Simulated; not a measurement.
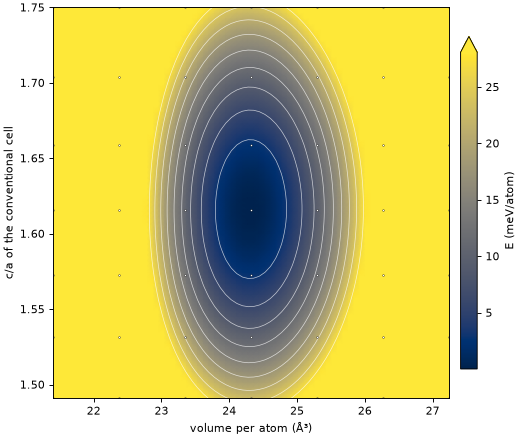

ZrSe₂ (P-3m1, No. 164; 3 atoms in the cell). The energy is mapped over volume and the cell's shape. Coordinates scanned: (1) volume per atom; (2) c/a of the conventional cell. Nothing is relaxed (fractional coordinates fixed). Grid: 7 × 7 points. Points are written as (first, second). Energies: meV/atom, counted from the lowest grid point. 9 points of the grid have a gap on the k-mesh. Theory: DFT PBE+D3(BJ), scalar-relativistic, plane waves, PAW. Settings: cutoff 420 eV, k-mesh 15×15×8 in the order of the run's cell vectors, gaussian smearing 0.15 eV, no spin polarisation.

In the figure: a smooth colour map with a few white contour lines, dots at the grid points, one colour for all values above the top of the scale. Between grid points the surface is interpolated.

Estimate the position of the minimum and the force constants in these coordinates.

The interpolated minimum is at volume per atom ≈ 24.32 Å³, c/a of the conventional cell ≈ 1.615. The curvatures there are about 0.065 eV/(Å³)² and 8.5 eV, with a cross term of about 0 eV/Å³ (per cell of 3 atoms). Round the minimum the two coordinates are nearly uncoupled.

PAW datasets: the set soft_1.

The run behind this (3 atoms in its input) took 12 min of wall time on one thread of Intel Xeon Platinum 8488C (Sapphire Rapids). Command: `dft run input.yaml --threads 1 --pin off --max-ram 2048MiB --backend cpu --events-out ev --progress --plain --runs-dir out`. The host was shared, so the time is rough. The program was a development build.
